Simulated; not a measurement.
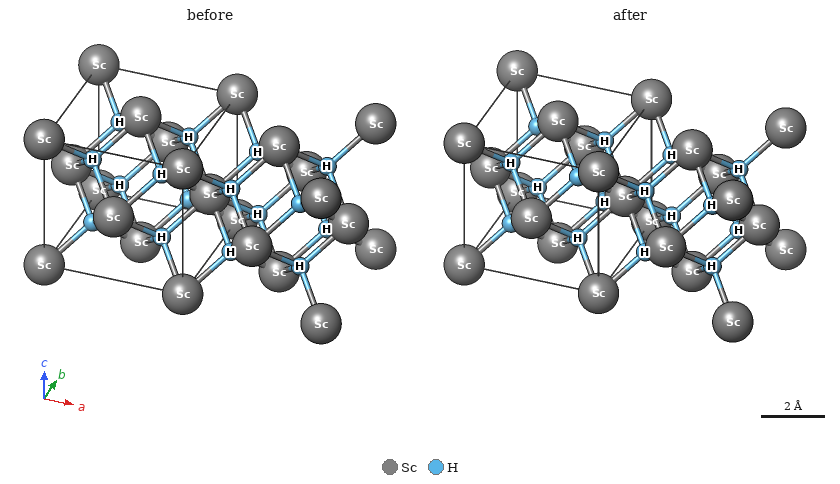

Left: crystalline ScH2 (set up in Fm-3m). Right: the same structure after one change, at the same scale. The picture is a ball-and-stick view of the conventional cell (2 times the calculation's cell), repeated 2 × 1 × 1 with one cell outlined, seen from a free direction. Lengths and directions refer to the drawn axes.

The calculation used DFT r2SCAN, scalar-relativistic, plane waves, PAW. (plane-wave cutoff 500 eV; k-point mesh 10 × 10 × 8; occupations gaussian; smearing width 0.1 eV; no spin polarisation)

### Which change leads from the left to the right?

Equal strain along all axes, −3.0 %, is applied. Symmetry leaves the atoms no freedom, so this is a single point.

### How do the computed properties respond?

Among the bonded contacts that change: H–Sc 2.063 → 2.001 Å. The space group stays Fm-3m (No. 225). The energy rises by 24.9 meV per atom. Pressure: 0.0 GPa before, 10.9 GPa after. All forces vanish by symmetry.

Time and hardware: of two of the runs behind this (r2SCAN single point; inputs of 6 atoms), the shorter took 10 s of wall time and the longer 11 s, on one thread (processor not recorded). The program was a development build.
